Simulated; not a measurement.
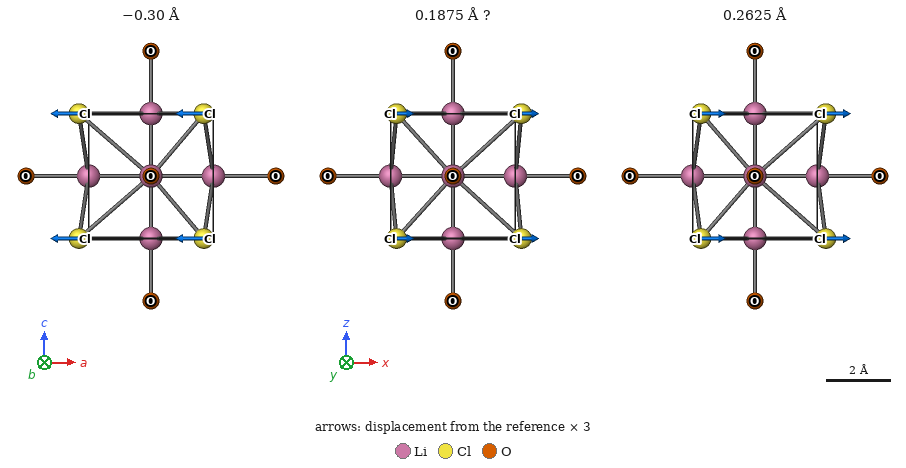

A scan of a crystal of Li3ClO (Pm-3m): the whole Cl sublattice is shifted rigidly, along Cartesian [1 0 0], all else fixed. A ball-and-stick model of the cell of the calculation, seen along the b axis. Blue arrows: displacements from the reference.

Computed with an electronic-structure code, DFT LDA, scalar-relativistic, plane waves, PAW. (plane-wave cutoff 420 eV; k-point mesh 6 × 6 × 6; occupations gaussian; smearing width 0.05 eV; no spin polarisation). Energies (free energies at the smearing named) are counted from the cell as listed in its source, which wasn't relaxed.

| displacement (Å) | ΔE (meV/cell) |
| --- | --- |
| −0.3000 | 65.8 |
| −0.1500 | 16.0 |
| 0.0000 | 0.0 |
| 0.0375 | 1.0 |
| 0.0750 | 4.0 |
| 0.1125 | 9.0 |
| 0.1875 | ? |
| 0.2250 | 36.4 |
| 0.2625 | 50.0 |

Fill in the missing row.

A straight line between the two neighbours gives 27.3 meV/cell. A cubic through the four nearest rows (0.0750, 0.1125, 0.2250, 0.2625) gives, with Lagrange weights, (−0.2000)(4.0) + (0.5000)(9.0) + (1.0000)(36.4) + (−0.3000)(50.0) = 25.1 meV/cell. The calculation gives 25.1 meV/cell, so the cubic is right to the digits shown and the straight line 2.2 meV/cell too high, as the curve bends upwards here.

The whole profile:

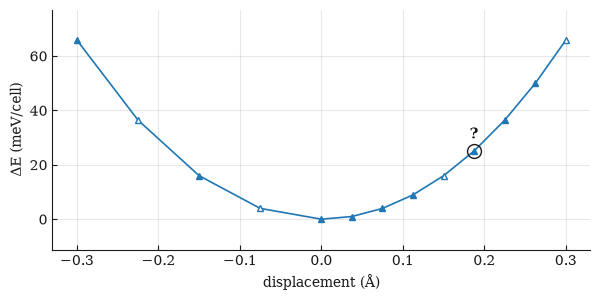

Cost: 9 of the runs behind this (LDA single point; inputs of 5 atoms) took 1.1 to 3 s of wall time each (median 3 s), on one thread (processor not recorded). The program was a development build.
